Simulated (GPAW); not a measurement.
# GaSe (P6_3/mmc) in GPAW: convergence with density grid spacing (A)

Aim: find how far density grid spacing (A) must go before the results for GaSe settle, at r2SCAN. This setting moves, with any that are tied to it; all else stays.

Program: GPAW 26.7.0. These are calculated values, not measurements. Logs are shortened: lines on timing, memory, paths and dates and some standing lists are left out, and cuts for length are marked. The log counts tension as positive stress, the text compression.

## 1. The structure

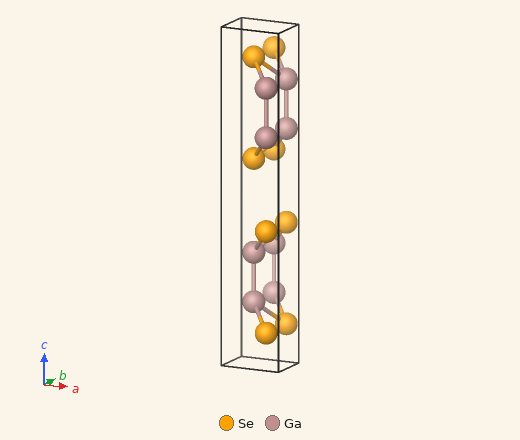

The structure, seen slightly off an axis (selenium orange, gallium pink).

## 2. With density grid spacing (A) 0.24

Input file run.py:

```python
from ase import Atoms
from ase.dft.bandgap import bandgap
from ase.io import write
from ase.units import GPa
from gpaw import GPAW, PW

atoms = Atoms(['Se', 'Se', 'Se', 'Se', 'Ga', 'Ga', 'Ga', 'Ga'],
              cell=[[3.742, 0.0, 0.0],
                    [-1.871, 3.240667061, 0.0],
                    [0.0, 0.0, 15.919]],
              scaled_positions=[[0.6666666667, 0.3333333333, 0.4],
                                [0.3333333333, 0.6666666667, 0.9],
                                [0.6666666667, 0.3333333333, 0.1],
                                [0.3333333333, 0.6666666667, 0.6],
                                [0.6666666667, 0.3333333333, 0.823],
                                [0.3333333333, 0.6666666667, 0.323],
                                [0.6666666667, 0.3333333333, 0.677],
                                [0.3333333333, 0.6666666667, 0.177]],
              pbc=True)

calc = GPAW(mode=PW(600),
            h=0.24,
            xc='MGGA_X_R2SCAN+MGGA_C_R2SCAN',
            kpts={'size': (5, 5, 1), 'gamma': True},
            occupations={'name': 'fermi-dirac', 'width': 0.05},
            nbands=35,
            convergence={'density': 1e-05, 'energy': 1e-05},
            maxiter=100,
            txt='gpaw.txt')
atoms.calc = calc
energy = atoms.get_potential_energy()
forces = atoms.get_forces()
stress = atoms.get_stress()
calc.write('gs.gpw')
write('result.traj', atoms)
print(f'Energy: {energy:.6f} eV')
print('Forces (eV/A):')
print(forces.round(4))
print('Stress (GPa):', (stress / GPa).round(3))
print('Fermi level:', round(calc.get_fermi_level(), 4), 'eV')
print(f'Gap: {bandgap(calc)[0]:.4f} eV, direct: {bandgap(calc, direct=True)[0]:.4f} eV')
```

Potentials or basis: GPAW PAW data sets (gpaw-data 1.2.1), pw.

Launch:

```console
$ OMP_NUM_THREADS=1 python run.py
```

It took 34 s on 1 thread of Arm Neoverse V2, shared host; peak memory 0.28 GiB.

Results:

```yaml
Free_energy: -96.4884 eV
Pressure: 1.1 GPa
Largest_force: 1.389 eV/Å
Band_gap_on_the_k_mesh: 1.61 eV, indirect (least direct gap 1.75 eV)
```

## 3. With density grid spacing (A) 0.2

Edit run.py of step 2 so:

```diff
@@ -21,3 +21,3 @@
 calc = GPAW(mode=PW(600),
-            h=0.24,
+            h=0.2,
             xc='MGGA_X_R2SCAN+MGGA_C_R2SCAN',
```

Potentials or basis: GPAW PAW data sets (gpaw-data 1.2.1), pw.

Launch:

```console
$ OMP_NUM_THREADS=1 python run.py
```

Wall time 47 s (1 thread of Arm Neoverse V2, shared host); peak memory 0.3 GiB.

Results:

```
Free energy            : -96.4820 eV
Pressure               : 1.1 GPa
Largest force          : 1.389 eV/Å
Band gap on the k mesh : 1.61 eV, indirect (least direct gap 1.75 eV)
```

## 4. With density grid spacing (A) 0.17

Edit run.py of step 3 so:

```diff
@@ -21,3 +21,3 @@
 calc = GPAW(mode=PW(600),
-            h=0.2,
+            h=0.17,
             xc='MGGA_X_R2SCAN+MGGA_C_R2SCAN',
```

Launch:

```console
$ OMP_NUM_THREADS=1 python run.py
```

Wall time 92 s (1 thread of Arm Neoverse V2, shared host); peak memory 0.34 GiB.

Results:

```yaml
Free_energy: -96.4826 eV
Pressure: 1.1 GPa
Largest_force: 1.389 eV/Å
Band_gap_on_the_k_mesh: 1.61 eV, indirect (least direct gap 1.75 eV)
```

## 5. With density grid spacing (A) 0.15

Edit run.py of step 4 so:

```diff
@@ -21,3 +21,3 @@
 calc = GPAW(mode=PW(600),
-            h=0.17,
+            h=0.15,
             xc='MGGA_X_R2SCAN+MGGA_C_R2SCAN',
```

Launch:

```console
$ OMP_NUM_THREADS=1 python run.py
```

Run time: 88 s. Hardware: 1 thread of Arm Neoverse V2, shared host; peak memory 0.36 GiB.

The run converged. Its results:

| Item | Value |
| --- | --- |
| Free energy | -96.4827 eV |
| Pressure | 1.1 GPa |
| Largest force | 1.389 eV/Å |
| Band gap on the k mesh | 1.61 eV, indirect (least direct gap 1.75 eV) |

## 6. With density grid spacing (A) 0.13

Edit run.py of step 5 so:

```diff
@@ -21,3 +21,3 @@
 calc = GPAW(mode=PW(600),
-            h=0.15,
+            h=0.13,
             xc='MGGA_X_R2SCAN+MGGA_C_R2SCAN',
```

Potentials or basis: GPAW PAW data sets (gpaw-data 1.2.1), pw.

Launch:

```console
$ OMP_NUM_THREADS=1 python run.py
```

Wall time 2.9 min (1 thread of Arm Neoverse V2, shared host); peak memory 0.43 GiB.

It converged, with:

- Free energy: -96.4828 eV
- Pressure: 1.1 GPa
- Largest force: 1.389 eV/Å
- Band gap on the k mesh: 1.61 eV, indirect (least direct gap 1.75 eV)

## 7. With density grid spacing (A) 0.11

Edit run.py of step 6 so:

```diff
@@ -21,3 +21,3 @@
 calc = GPAW(mode=PW(600),
-            h=0.13,
+            h=0.11,
             xc='MGGA_X_R2SCAN+MGGA_C_R2SCAN',
```

Launch:

```console
$ OMP_NUM_THREADS=1 python run.py
```

It took 4.9 min on 1 thread of Arm Neoverse V2, shared host; peak memory 0.56 GiB.

The run converged. Its results:

```yaml
Free_energy: -96.4829 eV
Pressure: 1.1 GPa
Largest_force: 1.389 eV/Å
Band_gap_on_the_k_mesh: 1.61 eV, indirect (least direct gap 1.75 eV)
```

## 8. With density grid spacing (A) 0.09

Edit run.py of step 7 so:

```diff
@@ -21,3 +21,3 @@
 calc = GPAW(mode=PW(600),
-            h=0.11,
+            h=0.09,
             xc='MGGA_X_R2SCAN+MGGA_C_R2SCAN',
```

Potentials or basis: GPAW PAW data sets (gpaw-data 1.2.1), pw.

Launch:

```console
$ OMP_NUM_THREADS=1 python run.py
```

gpaw.txt:

```text
__  _  _
 | _ |_)|_||  |
 |__||  | ||/\| - 26.7.0

Input parameters:
  mode=PW(ecut=600.0),
  convergence={'density': 1e-05, 'energy': 1e-05},
  h=0.09,
  kpts=MonkhorstPack(size=(5, 5, 1), gamma=True),
  maxiter=100,
  nbands=35,
  occupations=Occupations(name='fermi-dirac', width=0.05),
  xc=XC(name='MGGA_X_R2SCAN+MGGA_C_R2SCAN')

Diagonalizing LCAO Hamiltonian
Converting LCAO to pw mode

        Se

           Ga

           Ga
        Se

           Se
        Ga

        Ga

           Se

Atoms  # Å, Bohr magnetons
|   | symbol |         x |        y |         z |    initial magnetic moments |
|---|--------|-----------|----------|-----------|-----------------------------|
| 0 |     Se |  1.871000 | 1.080222 |  6.367600 | ( 0.0000,  0.0000,  0.0000) |
| 1 |     Se | -0.000000 | 2.160445 | 14.327100 | ( 0.0000,  0.0000,  0.0000) |
| 2 |     Se |  1.871000 | 1.080222 |  1.591900 | ( 0.0000,  0.0000,  0.0000) |
| 3 |     Se | -0.000000 | 2.160445 |  9.551400 | ( 0.0000,  0.0000,  0.0000) |
| 4 |     Ga |  1.871000 | 1.080222 | 13.101337 | ( 0.0000,  0.0000,  0.0000) |
| 5 |     Ga | -0.000000 | 2.160445 |  5.141837 | ( 0.0000,  0.0000,  0.0000) |
| 6 |     Ga |  1.871000 | 1.080222 | 10.777163 | ( 0.0000,  0.0000,  0.0000) |
| 7 |     Ga | -0.000000 | 2.160445 |  2.817663 | ( 0.0000,  0.0000,  0.0000) |

Unit cell  # Å
| periodic |         x |        y |         z |   lengths |     angles |
|----------|-----------|----------|-----------|-----------|------------|
|      yes |  3.742000 | 0.000000 |  0.000000 |  3.742000 |  90.000000 |
|      yes | -1.871000 | 3.240667 |  0.000000 |  3.742000 |  90.000000 |
|      yes |  0.000000 | 0.000000 | 15.919000 | 15.919000 | 120.000000 |

Number of symmetries: 12
Symmetry operations  # r_c * U_cc + t_c -> r_c
|    | kind |            matrix            |
|----|------|------------------------------|
|  0 |  σ   |  1, 1, 0,  0,-1, 0,  0, 0, 1 |
|  1 |  S6  |  1, 1, 0, -1, 0, 0,  0, 0,-1 |
|  2 |  E   |  1, 0, 0,  0, 1, 0,  0, 0, 1 |
|  3 |  C2  |  1, 0, 0, -1,-1, 0,  0, 0,-1 |
|  4 |  C2  |  0, 1, 0,  1, 0, 0,  0, 0,-1 |
|  5 |  C3  |  0, 1, 0, -1,-1, 0,  0, 0, 1 |
|  6 |  S6  |  0,-1, 0,  1, 1, 0,  0, 0,-1 |
|  7 |  σ   |  0,-1, 0, -1, 0, 0,  0, 0, 1 |
|  8 |  σ   | -1, 0, 0,  1, 1, 0,  0, 0, 1 |
|  9 |  i   | -1, 0, 0,  0,-1, 0,  0, 0,-1 |
| 10 |  C3  | -1,-1, 0,  1, 0, 0,  0, 0, 1 |
| 11 |  C2  | -1,-1, 0,  0, 1, 0,  0, 0,-1 |

BZ-sampling:
  Number of BZ points: 25
  Number of IBZ points: 5

  Monkhorst-Pack size: [5, 5, 1]
  Monkhorst-Pack shift: [0, 0, 0]

K-points  # in reciprocal-cell coordinates
|   |                                coordinates |     weight |
|---|--------------------------------------------|------------|
| 0 | (  0.00000000,   0.00000000,   0.00000000) | 0.04000000 |
| 1 | (  0.20000000,   0.00000000,   0.00000000) | 0.24000000 |
| 2 | (  0.40000000,  -0.20000000,   0.00000000) | 0.24000000 |
| 3 | (  0.40000000,   0.00000000,   0.00000000) | 0.24000000 |
| 4 | (  0.40000000,   0.40000000,   0.00000000) | 0.24000000 |

Plane wave coefficients: 6487
Cutoff: 600.0 eV

Spin-components: 1 (collinear spins)
Bands:           35
Projectors:      40
Spin-degeneracy: 2
Datatype:        complex128

Parallelization:
  kpt:    1
  domain: 1
  band:   1

Density:
  Valence electrons: 36.0
  Components: 1
  Grid points: [ 42  42 180]
  Charge: 0.0  # |e|

Potential:
  Grid points: [ 42  42 180]

species:
  Se:
    name:    Selenium
    Z:       34.0
    valence: 6
    core:    28
    charge:  0.0  # [|e|]
    compensation charges:
      type: gauss
      rc: 0.27  # [Å]
      lmax: 2
    cutoffs:
      filter: 1.77  # [Å]
      core: 2.67  # [Å]
    projectors
    | kind |    occ | energy [eV] | rcut [Å] |
    |------|--------|-------------|----------|
    |   4s |  2.000 |     -17.277 |    0.847 |
    |   4p |  4.000 |      -6.512 |    1.005 |
    |    s |        |       9.935 |    0.847 |
    |    p |        |      20.699 |    1.005 |
    |    d |        |       0.000 |    0.847 |

    Using partial waves for Se as LCAO basis

  Ga:
    name:    Gallium
    Z:       31.0
    valence: 3
    core:    28
    charge:  0.0  # [|e|]
    compensation charges:
      type: gauss
      rc: 0.37  # [Å]
      lmax: 2
    cutoffs:
      filter: 2.06  # [Å]
      core: 4.17  # [Å]
    projectors
    | kind |    occ | energy [eV] | rcut [Å] |
    |------|--------|-------------|----------|
    |   4s |  2.000 |      -8.945 |    1.164 |
    |   4p |  1.000 |      -2.580 |    1.164 |
    |    s |        |      18.266 |    1.164 |
    |    p |        |      24.631 |    1.164 |
    |    d |        |       0.000 |    1.164 |

    Using partial waves for Ga as LCAO basis

Reference energy: -475952.814638  # eV

eigensolver:
  PPCG
  Converge bands: occupied
  niter=2

density mixing:
  MSR1-Mixer
  Pratt-step length: 0.05
  Maximum mixing coefficient: 0.75
  Old densities: 10
  SVD Regularization: 0.005
  Good broyden scale: 1.0
  Trust region scale: 1.0
  Backstep threshold: 4.0
  History deletion threshold: 6.0
  Fourier metric: weight=20.0, sigma=0.015

occupation numbers:
  Fermi-Dirac:
    width: 0.0500  # eV

poisson solver:
  ecut: 4800.0  # eV

xc functional:
  name: MGGA_X_R2SCAN+MGGA_C_R2SCAN with 2 nearest neighbor stencil

convergence criteria:
- Maximum integral of absolute [dens]ity change: 1e-05 electrons / valence electron
- Maximum [total energy] change in last 3 cyles: 1e-05 eV / valence electron
- Maximum integral of absolute [eigenst]ate change: 4e-08 eV^2 / valence electron
maximum number of iterations: 100

SCF iterations
|iter     | |      energy | eigst |  dens |
|---------|-|-------------|-------|-------|
|iter:   1| | -101.326705 | -0.02 |       |
|iter:   2| |  -96.375071 | -1.50 | -0.99 |
|iter:   3| | -100.370990 | -0.94 | -0.99 |
|iter:   4| |  -97.289829 | -0.87 | -0.82 |
|iter:   5| |  -96.464017 | -1.83 | -1.10 |
|iter:   6| |  -96.505339 | -3.06 | -1.78 |
|iter:   7| |  -96.483953 | -3.67 | -2.00 |
|iter:   8| |  -96.482992 | -3.86 | -2.28 |
|iter:   9| |  -96.482966 | -5.18 | -3.06 |
|iter:  10| |  -96.482969c| -6.38 | -3.68 |
|iter:  11| |  -96.482969c| -7.12 | -4.20 |
|iter:  12| |  -96.482969c| -7.54c| -4.70 |
|iter:  13| |  -96.482969c| -8.45c| -5.47c|

Converged in 13 steps
Energy contributions relative to reference atoms: (reference = -475952.814638)

Energy contributions:
  Kinetic:          78.421050
  Coulomb:         -68.403626
  Zero:             -0.342590
  External:          0.000000
  Xc:             -106.157802
  Entropy:          -0.000000
  Spinorbit:         0.000000
  ----------------------------
  Free energy:     -96.482969
  Extrapolated:    -96.482969

dipole moment: (-0.000027, -0.000047, -0.000232)  # |e|*Ang

Fermi level: 5.162
Eigenvalues  # (at kpt = [0.000, 0.000, 0.000])
| band index |      eig [eV] | occ [0-2] |
|------------|---------------|-----------|
|          0 |       -10.211 |     2.000 |
|        ... |               |           |
|         10 |         3.160 |     2.000 |
|         11 |         3.295 |     2.000 |
|         12 |         3.295 |     2.000 |
|         13 |         3.306 |     2.000 |
|         14 |         3.306 |     2.000 |
|         15 |         3.449 |     2.000 |
[... 8 lines left out ...]
|         24 |         8.800 |     0.000 |
|         25 |         8.800 |     0.000 |
|        ... |               |           |
|         34 |        14.042 |     0.000 |

Gap: 1.607 eV
Transition (v -> c):
  (s=0, k=0, n=17, [0.00, 0.00, 0.00]) -> (s=0, k=3, n=18, [0.40, 0.00, 0.00])
Direct/indirect transitions are different
Direct gap: 1.753 eV
Transition at: (s=0, k=0, n=17, [0.00, 0.00, 0.00])

Forces  # eV/Ang
|        x |        y |        z |
|----------|----------|----------|
| -0.00000 |  0.00000 | -0.54115 |  # Se   0
|  0.00000 |  0.00000 | -0.54102 |  # Se   1
| -0.00000 | -0.00000 |  0.54102 |  # Se   2
|  0.00000 |  0.00000 |  0.54115 |  # Se   3
| -0.00000 |  0.00000 |  1.38938 |  # Ga   4
|  0.00000 |  0.00000 |  1.38937 |  # Ga   5
|  0.00000 | -0.00000 | -1.38937 |  # Ga   6
|  0.00000 |  0.00000 | -1.38938 |  # Ga   7

Stress tensor  # eV/Ang^3
|         x |         y |         z |
|-----------|-----------|-----------|
| -0.001820 |  0.000000 |  0.000000 |
|  0.000000 | -0.001820 |  0.000000 |
|  0.000000 |  0.000000 | -0.017627 |

# Writing to gs.gpw (mode='')
```

Wall time 7.4 min (1 thread of Arm Neoverse V2, shared host); peak memory 0.82 GiB.

Results:

```yaml
Free_energy: -96.4830 eV
Pressure: 1.1 GPa
Largest_force: 1.389 eV/Å
Band_gap_on_the_k_mesh: 1.61 eV, indirect (least direct gap 1.75 eV)
```

## 9. Result

| density grid spacing (A) | energy less the tightest run, at zero smearing (meV/atom) | SCF cycles | CPU time (s) | peak memory (GiB) |
| --- | --- | --- | --- | --- |
| 0.24 | -0.67 | 13 | 34 | 0.28 |
| 0.2 | 0.13 | 13 | 47 | 0.3 |
| 0.17 | 0.05 | 13 | 92 | 0.34 |
| 0.15 | 0.04 | 13 | 88 | 0.36 |
| 0.13 | 0.02 | 13 | 170 | 0.43 |
| 0.11 | 0.01 | 13 | 300 | 0.56 |
| 0.09 | 0.00 | 13 | 440 | 0.82 |

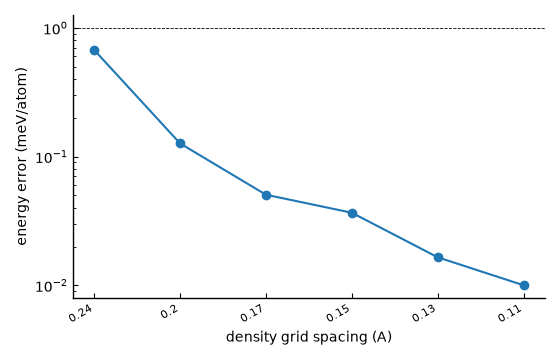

Size of the energy error against the tightest run, which is left out; errors under 0.01 meV/atom are drawn at 0.01, and the dashed line marks 1 meV/atom.

Against the tightest run, the energy stays within 1 meV/atom from 0.24 on. The tightest run that finished is the yardstick and may itself not be fully converged.

Caveats: the PAW data sets were made with another functional, which shifts forces and pressure a little; an odd mesh through Γ misses points on the zone boundary, where band edges often lie.
